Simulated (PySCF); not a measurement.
G0W0 calculation, with input and output: AlN

- system: AlN (2 atoms in the cell)
- method: Kohn-Sham DFT of a periodic cell in Gaussian orbitals, PBE0, pob-tzvp-rev2 (all-electron), G0W0, no spin polarisation (PySCF 2.14.0)

The structure derives from a Materials Project entry.

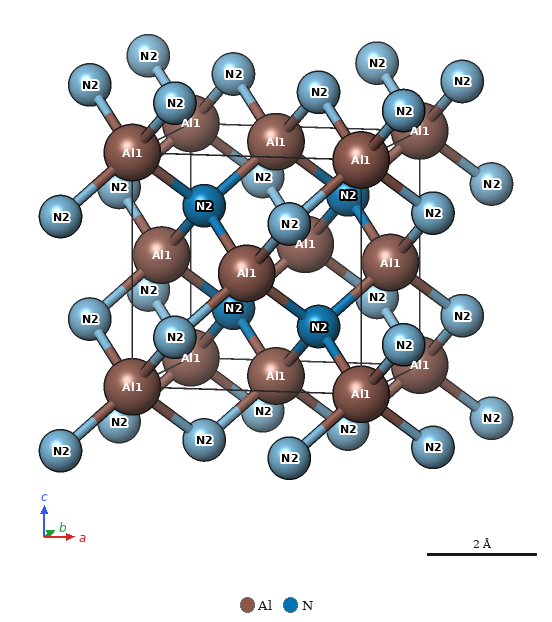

The structure as given in the input (ball-and-stick view of the cell 4 times as large as that of the calculation, set on its symmetry axes, seen slightly off an axis; neighbours outside the cell are drawn fainter; atoms are numbered from 1 in the order of the input). An atom can appear more than once, as a periodic image.

Results in brief:

```json
{"quantity": "outcome", "value": "converged"}
{"quantity": "space group (tolerance 0.01 Å)", "value": "F-43m (216)"}
{"quantity": "electrons in bands", "value": "20"}
{"quantity": "free energy", "value": "−8085.9339 eV"}
{"quantity": "total energy", "value": "−8085.9339 eV"}
{"quantity": "quasiparticle gap", "value": "5.89 eV"}
{"quantity": "Fermi energy", "value": "7.523 eV"}
{"quantity": "gap on the k-point mesh", "value": "5.83 eV"}
{"quantity": "hardware", "value": "4 threads of Intel Xeon @ 2.50GHz (Skylake/Cascade Lake), 189 GiB of memory available, shared host"}
{"quantity": "wall time", "value": "2.9 min (CPU time 4.8 min)"}
{"quantity": "peak memory", "value": "0.86 GiB"}
```

Notes on the run: GW QP energies may not be sorted from min to max. Points of doubt noted for this run: coarse mesh; mesh coarse for exact exchange; small mesh and basis. The mesh needn't hold the band edges, so the true gap of this method can differ. The k-point mesh may be coarse for a cell of this size, so the results may not be converged.

Input file:
```python
import json
import numpy as np
from pyscf.pbc import gto, scf, dft, df
from pyscf.pbc.tools import pyscf_ase
from ase.io import read

atoms = read('AlN.cif')
cell = pyscf_ase.cell_from_ase(atoms)
cell.basis = 'pob-tzvp-rev2'
cell.exp_to_discard = 0.1
cell.precision = 1e-08
cell.max_memory = 5880  # MB
cell.verbose = 4
cell.build()

res = {}
kpts = cell.make_kpts([2, 2, 2])
mf = dft.KRKS(cell, kpts, xc='pbe0', exxdiv='ewald')
mf = mf.density_fit()
mf.with_df._cderi = 'cderi.h5'  # three-centre integrals saved by an earlier run on this cell, basis and mesh
mf.conv_tol = 1e-08
mf.max_cycle = 60

mf.kernel()
res.update(converged=bool(mf.converged), e_tot=mf.e_tot, nelec=cell.nelectron, nao=cell.nao, mesh=list(map(int, cell.mesh)), a=cell.lattice_vectors().tolist(), coords=cell.atom_coords().tolist(),
           mo_energy=[np.real(x).tolist() for x in mf.mo_energy], mo_occ=[np.real(x).tolist() for x in mf.mo_occ])
import h5py
print('fit functions by k pair:', sorted({v['0'].shape[0] for v in h5py.File(mf.with_df._cderi)['j3c'].values()}))
res.update(kpts=cell.get_scaled_kpts(kpts).tolist())
res['parts'] = {k: float(np.real(v)) for k, v in mf.scf_summary.items() if np.isscalar(v)}
json.dump(res, open('results.json', 'w'))
if not mf.converged:
    raise SystemExit('SCF not converged')

print('levels (eV)')
for i, kp in enumerate(res['kpts'][:40]):
    print('k %7.4f %7.4f %7.4f  ' % tuple(kp), ' '.join('%.3f' % (x * 27.211386) for x in res['mo_energy'][i][:15]))

# Mulliken populations
dm, s = np.asarray(mf.make_rdm1()), np.asarray(mf.get_ovlp())
sites = cell.aoslice_by_atom()[:, 2:]
tot = np.einsum('kij,kji->i', dm, s).real / len(kpts)
res['mulliken'] = [cell.atom_charge(i) - tot[a0:a1].sum() for i, (a0, a1) in enumerate(sites)]
print('Mulliken charges', np.round(res['mulliken'], 5))

from pyscf.pbc.gw.krgw_ac import KRGWAC
gw = KRGWAC(mf, frozen=6)
gw.fc = True
orbs = list(range(7, 13))
gw.kernel(orbs=orbs)
res['orbs'] = orbs
res['qp'] = np.asarray(gw.mo_energy).real.tolist()
res['done'] = True
json.dump(res, open('results.json', 'w'))
```

File AlN.cif:
```
data_AlN
_cell_length_a 3.08863331
_cell_length_b 3.08863331
_cell_length_c 3.08863331
_cell_angle_alpha 60.00000000
_cell_angle_beta 60.00000000
_cell_angle_gamma 60.00000000
_space_group_name_H-M_alt 'P1'
_space_group_name_Hall 'P 1'
_space_group_IT_number 1
loop_
_space_group_symop_operation_xyz
'x,y,z'
loop_
_atom_site_label
_atom_site_type_symbol
_atom_site_symmetry_multiplicity
_atom_site_Wyckoff_symbol
_atom_site_fract_x
_atom_site_fract_y
_atom_site_fract_z
_atom_site_occupancy
Al1 Al 1 a 0.0000000000 0.0000000000 0.0000000000 1
N1 N 1 a 0.2500000000 0.2500000000 0.2500000000 1
```

Launch command:
```bash
OMP_NUM_THREADS=4 python -u run.py > log
```

The program's output:
```
Discarded 0 diffused primitive functions, 0 contracted functions

PySCF version 2.14.0

[INPUT] verbose = 4
[INPUT] num. atoms = 2
[INPUT] num. electrons = 20
[INPUT] charge = 0
[INPUT] spin (= nelec alpha-beta = 2S) = 0
[INPUT] symmetry False subgroup None
[INPUT] Mole.unit = angstrom
[INPUT] Symbol           X                Y                Z      unit          X                Y                Z       unit  Magmom
[INPUT]  1 Al     0.000000000000   0.000000000000   0.000000000000 AA    0.000000000000   0.000000000000   0.000000000000 Bohr   0.0
[INPUT]  2 N      1.544316655000   0.891611636478   0.630464634339 AA    2.918335527554   1.684901802419   1.191405490124 Bohr   0.0

nuclear repulsion = -69.3851911601858
number of shells = 18
number of NR pGTOs = 76
number of NR cGTOs = 40
basis = pob-tzvp-rev2
ecp = {}
lattice vectors  a1 [5.836671055, 0.000000000, 0.000000000]
                 a2 [2.918335528, 5.054705407, 0.000000000]
                 a3 [2.918335528, 1.684901802, 4.765621960]
dimension = 3
low_dim_ft_type = None
Cell volume = 140.598
exp_to_discard = 0.1
rcut = 19.91014752371438 (nimgs = [5 5 5])
precision = 1e-08
pseudo = None
ke_cutoff = 2068454.2372948583
    = [3781 3781 3781] mesh (54053028541 PWs)

******** <class 'pyscf.pbc.dft.krks.KRKS'> ********
method = KRKS
initial guess = minao
damping factor = 0
level_shift factor = 0
DIIS = <class 'pyscf.scf.diis.CDIIS'>
diis_start_cycle = 1
diis_space = 8
diis_damp = 0
SCF conv_tol = 1e-08
SCF conv_tol_grad = None
SCF max_cycles = 60
direct_scf = True
direct_scf_tol = 1e-13

******** PBC SCF flags ********
N kpts = 8
Exchange divergence treatment (exxdiv) = ewald
    madelung (= occupied orbital energy shift) = 0.27772569610318915
    Total energy shift due to Ewald probe charge = -1/2 * Nelec*madelung = -2.77725696103
DF object = <pyscf.pbc.df.df.GDF object>
XC functionals = pbe0
small_rho_cutoff = 0
radial grids:
    Treutler-Ahlrichs [JCP 102, 346 (1995); DOI:10.1063/1.469408] (M4) radial grids

becke partition: Becke, JCP 88, 2547 (1988); DOI:10.1063/1.454033
pruning grids: <function nwchem_prune>
grids dens level: 3
symmetrized grids: False
atomic radii adjust function: <function treutler_atomic_radii_adjust>
Set gradient conv threshold to 0.0001

******** <class 'pyscf.pbc.df.rsdf_builder._RSNucBuilder'> ********
mesh = [11 11 11] (1331 PWs)
ke_cutoff = 14.485694237745461
omega = 0.47986080786714524
exclude_d_aux = False
exclude_dd_block = True
j2c_eig_always = False
has_long_range = True
tot grids = 31780
cell vol = 140.59849  sum(weights) = 140.583244
nelec by numeric integration = 20.00001724512606
init E= -298.475008375933
  HOMO = 0.251666387384  LUMO = 0.429165692911  gap/eV = 4.83000
nelec by numeric integration = 19.999962372144093
cycle= 1 E= -297.106440735725  delta_E= 1.37  |g|=  1.5  |ddm|= 10.9
  HOMO = 0.352811934048  LUMO = 0.492456633214  gap/eV = 3.79993
nelec by numeric integration = 19.999962578928688
cycle= 2 E= -297.095452613543  delta_E= 0.011  |g|= 1.58  |ddm|= 2.44
  HOMO = 0.272849422106  LUMO = 0.490908618216  gap/eV = 5.93369
nelec by numeric integration = 19.99996199178291
cycle= 3 E= -297.15242021039  delta_E= -0.057  |g|= 0.0991  |ddm|= 1.31
  HOMO = 0.277250426046  LUMO = 0.49092135502  gap/eV = 5.81428
nelec by numeric integration = 19.999961380708154
cycle= 4 E= -297.152584013991  delta_E= -0.000164  |g|= 0.0164  |ddm|= 0.0825
  HOMO = 0.276474660609  LUMO = 0.490801257909  gap/eV = 5.83212
nelec by numeric integration = 19.999961257605857
cycle= 5 E= -297.152588410133  delta_E= -4.4e-06  |g|= 0.000444  |ddm|= 0.011
  HOMO = 0.276478945648  LUMO = 0.490797239897  gap/eV = 5.83190
nelec by numeric integration = 19.999961205970045
cycle= 6 E= -297.152588425061  delta_E= -1.49e-08  |g|= 8.19e-05  |ddm|= 0.00191
  HOMO = 0.276478546114  LUMO = 0.490797538651  gap/eV = 5.83192
nelec by numeric integration = 19.999961201022394
cycle= 7 E= -297.152588425379  delta_E= -3.18e-10  |g|= 1.1e-05  |ddm|= 0.000192
  HOMO = 0.276478409242  LUMO = 0.490797607815  gap/eV = 5.83192
```

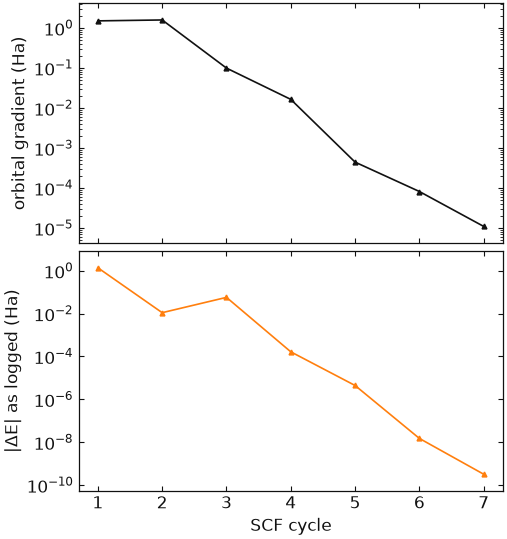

Convergence of the self-consistent field: orbital gradient and size of the energy change against the SCF cycle. The residual falls almost steadily, with no more than small rises.

```
nelec by numeric integration = 19.999961199829176
Extra cycle  E= -297.152588425403  delta_E= -2.4e-11  |g|= 4.97e-06  |ddm|= 8.71e-05
converged SCF energy = -297.152588425403
fit functions by k pair: [305]
levels (eV)
k  0.0000  0.0000  0.0000   -1511.852 -374.467 -98.149 -58.249 -58.249 -58.249 -8.819 7.523 7.523 7.523 14.209 22.503 22.503 22.504 28.938
k  0.0000  0.0000  0.5000   -1511.852 -374.468 -98.159 -58.262 -58.251 -58.251 -6.556 1.141 6.980 6.980 17.326 21.031 21.373 21.374 32.190
k  0.0000  0.5000  0.0000   -1511.852 -374.468 -98.159 -58.262 -58.251 -58.251 -6.556 1.141 6.980 6.980 17.326 21.031 21.374 21.374 32.189
k  0.0000  0.5000  0.5000   -1511.853 -374.467 -98.177 -58.261 -58.254 -58.254 -5.845 2.170 5.528 5.528 13.356 18.403 24.623 26.310 26.311
k  0.5000 -0.0000  0.0000   -1511.852 -374.468 -98.159 -58.262 -58.251 -58.251 -6.556 1.142 6.980 6.980 17.326 21.031 21.374 21.375 32.189
k  0.5000 -0.0000  0.5000   -1511.853 -374.467 -98.177 -58.261 -58.254 -58.254 -5.846 2.170 5.528 5.529 13.355 18.402 24.624 26.309 26.311
k  0.5000  0.5000  0.0000   -1511.853 -374.467 -98.177 -58.261 -58.254 -58.254 -5.846 2.171 5.528 5.529 13.355 18.402 24.624 26.309 26.311
k  0.5000  0.5000  0.5000   -1511.852 -374.468 -98.159 -58.262 -58.251 -58.251 -6.556 1.142 6.980 6.980 17.326 21.030 21.374 21.375 32.189
Mulliken charges [ 1.47769 -1.47769]

******** <class 'pyscf.pbc.gw.krgw_ac.KRGWAC'> ********
method = KRGWAC
GW nocc = 4, nvir = 30, nkpts = 8
frozen orbitals = 6
orbital list = [7, 8, 9, 10, 11, 12]
off-diagonal self-energy = False
GW density matrix = False
density-fitting for exchange = False
outcore for self-energy= False
finite size corrections = True
grids for finite size corrections = False
broadening parameter = 5.000e-03
number of grids = 100
analytic continuation method = pade
imaginary frequency cutoff = 5.0
Pade points = 18
Pade step ratio = 0.667
use perturbative linearized QP eqn = False
QPE max iter = 100
QPE tolerance = 1.0e-06

WARN: GW QP energies may not be sorted from min to max
```
